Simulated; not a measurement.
The structure in question:

```cif
data_structure
_symmetry_space_group_name_H-M 'P 1'
_symmetry_Int_Tables_number 1
_cell_length_a 4.0134
_cell_length_b 4.0134
_cell_length_c 15.8307
_cell_angle_alpha 90.000
_cell_angle_beta 90.000
_cell_angle_gamma 60.000
_cell_volume 220.83
loop_
_atom_site_label
_atom_site_type_symbol
_atom_site_fract_x
_atom_site_fract_y
_atom_site_fract_z
_atom_site_occupancy
Ge1 Ge 0.66667 0.66667 0.52587 1
Ge2 Ge 0.00000 0.00000 0.31888 1
Ge3 Ge 0.33333 0.33333 0.73287 1
Ge4 Ge 0.66667 0.66667 0.68112 1
Ge5 Ge 0.00000 0.00000 0.47413 1
Ge6 Ge 0.33333 0.33333 0.26713 1
```

### Before looking at a picture, describe the arrangement of atoms.

The element is germanium. The cell holds six atoms. Ge takes three kinds of site: two a cell with four Ge in a tetrahedral arrangement at 2.46 Å; two a cell with four Ge in a tetrahedral arrangement at 2.46 Å; two a cell with three Ge in a trigonal pyramidal arrangement at 2.46 Å. The contacts within bonding distance build Ge layers parallel to (001).

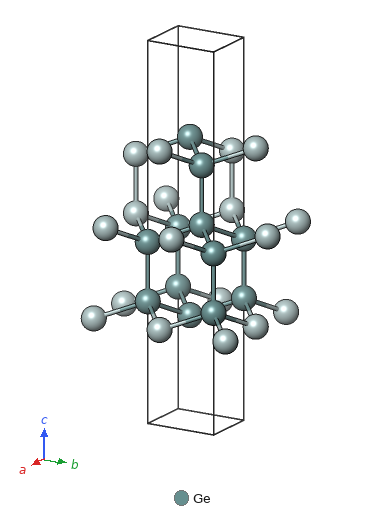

This ball-and-stick model is shown slightly off an axis. The edges of the simulation cell are marked. Bonded atoms from the next cells complete the picture, in fainter colours.

The structure comes from a measured structure from the Crystallography Open Database. The crystal was then opened or pressed together across a cut. A calculation with the program used it as input.

Run time: the PBEsol single point behind this (6 atoms in its input) needed 71 s of wall time on 2 threads of Arm Neoverse V2, with a peak memory of 1.4 GiB. Launch command: `dft run input.yaml --threads 2 --pin off --max-ram 5120MiB --backend cpu --events-out ev --progress --plain --runs-dir out`. The host was shared with other jobs. The program was a development build.
